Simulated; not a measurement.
System: TaO₂, space group P4_2/mnm (No. 136).

The given structure:
```
CELL_PARAMETERS angstrom
4.95094 0.00000 0.00000
0.00000 4.95094 0.00000
0.00000 0.00000 2.85082
ATOMIC_POSITIONS crystal
Ta 0.00000 0.00000 0.50000
Ta 0.50000 0.50000 0.00000
O 0.71344 0.28656 0.50000
O 0.28656 0.71344 0.50000
O 0.21344 0.21344 0.00000
O 0.78656 0.78656 0.00000
```

Displacement pattern for amplitude 1 (x, y, z for each atom, in the order of the cell):
```json
{"atom": "Ta1", "x": "0.08", "y": "0.08", "z": "0.00"}
{"atom": "Ta2", "x": "0.02", "y": "0.02", "z": "0.00"}
{"atom": "O3", "x": "0.16", "y": "0.16", "z": "0.00"}
{"atom": "O4", "x": "0.16", "y": "0.16", "z": "0.00"}
{"atom": "O5", "x": "-0.71", "y": "-0.71", "z": "0.00"}
{"atom": "O6", "x": "-0.71", "y": "-0.71", "z": "0.00"}
```

Calculation: a normal mode of the cell frozen into a crystal at growing amplitude, by plane-wave density functional theory with PAW datasets, free energies less that of the undisturbed cell, pressure positive in compression; scalar-relativistic. Level: PBEsol, no spin polarisation.

```
       setting                   value
   wave cutoff                  420 eV
        k mesh                10×10×16
   occupations                Gaussian
smearing width                 0.15 eV
       k shift  (0, 0, 0) (mesh steps)
         start                 relaxed
```

The points at mode amplitude −0.225, −0.075, 0.15 and 0.3 follow from computed ones by symmetry.

Describe the result: the energy change, force along the mode and pressure against mode amplitude. The mode amplitude takes the values −0.3000, −0.2250, −0.1500, −0.0750, 0.0000, 0.0375, 0.0750, 0.1125, 0.1500, 0.1875, 0.2250, 0.2625, 0.3000 Å.

The energy rises on both sides of the starting structure, which is therefore the lowest of these points. The energy change is 2352.3 meV/cell at mode amplitude −0.3000 Å and 2352.3 meV/cell at 0.3000 Å; the lowest computed point is at mode amplitude 0.0000 Å (0.0 meV/cell). The force along the mode falls from 16.4 eV/Å at mode amplitude −0.3000 Å to −16.4 eV/Å at 0.3000 Å, and changes sign near 0.000 Å. The pressure goes from 20.9 GPa at mode amplitude −0.3000 Å to 20.9 GPa at 0.3000 Å, not monotonically, with a low of 0.0 GPa at 0.0000 Å.

```
mode amplitude, largest move (Å)  energy change (meV/cell)  force along the mode (eV/Å)  pressure (GPa)
                         -0.3000                    2352.3                         16.4            20.9
                         -0.2250                    1282.3                         12.0            11.9
                         -0.1500                     550.0                          7.6             5.3
                         -0.0750                     133.9                          3.6             1.3
                          0.0000                       0.0                          0.0             0.0
                          0.0375                      33.2                         -1.8             0.3
                          0.0750                     133.9                         -3.6             1.3
                          0.1125                     304.9                         -5.5             2.9
                          0.1500                     550.0                         -7.6             5.3
                          0.1875                     874.0                         -9.7             8.2
                          0.2250                    1282.3                        -12.0            11.9
                          0.2625                    1776.7                        -14.3            16.1
                          0.3000                    2352.3                        -16.4            20.9
```

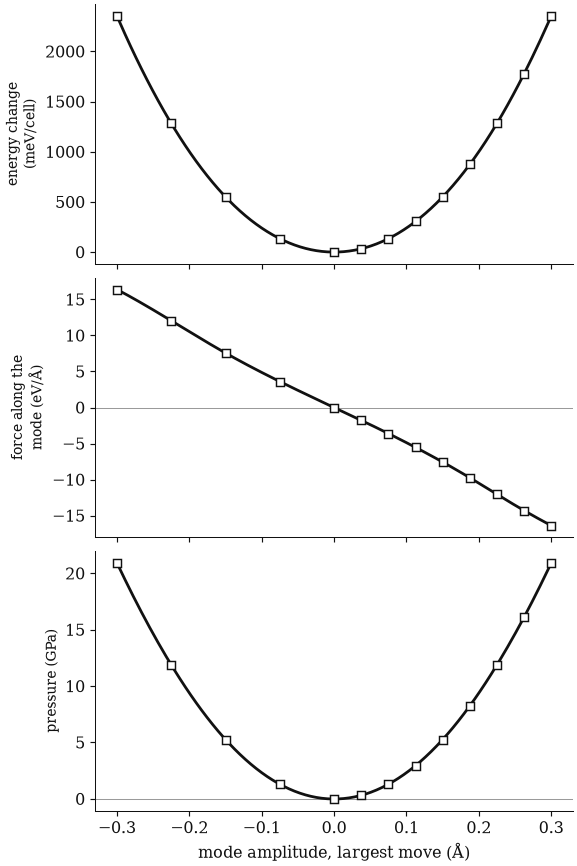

Cost: 9 of the runs behind this (PBEsol single point; inputs of 6 atoms) took 2.8 to 8.3 s of wall time each (median 7.8 s), on 2 threads of AMD EPYC 9R45 (Zen 5). Launch command: `dft run input.yaml --threads 2 --pin off --max-ram 5120MiB --backend cpu --events-out ev --progress --plain --runs-dir out`. The hosts were shared, and the program was a development build.
